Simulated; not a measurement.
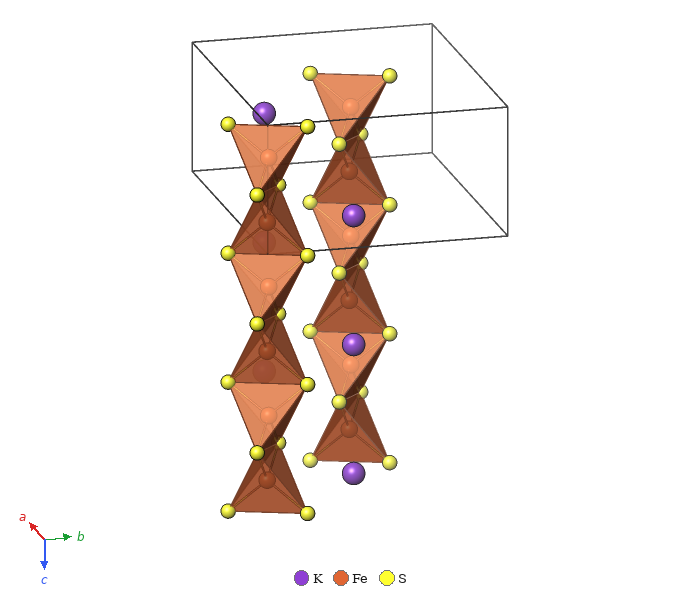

Polyhedra are drawn about Fe (bonds: Fe–S below 2.5 Å); other atoms are plain spheres.

KFeS2 (space group C2/c, No. 15). Coordinates: coordinates from a relaxation with the program, DFT PBE, scalar-relativistic, plane waves, PAW.

Sharing among the drawn polyhedra:

```tsv
site	polyhedron	corner-sharing neighbours	edge-sharing	face-sharing	bond (Å)
Fe	FeS4 tetrahedron	0	2	0	2.18–2.19
```

They form chains of edge-sharing tetrahedra along [001]. Their corner atoms also have K as close neighbours (those links are not drawn).

Run time: the PBE cell relaxation behind this (8 atoms in its input) took 8.7 min on one thread (processor not recorded). The program was a development build.
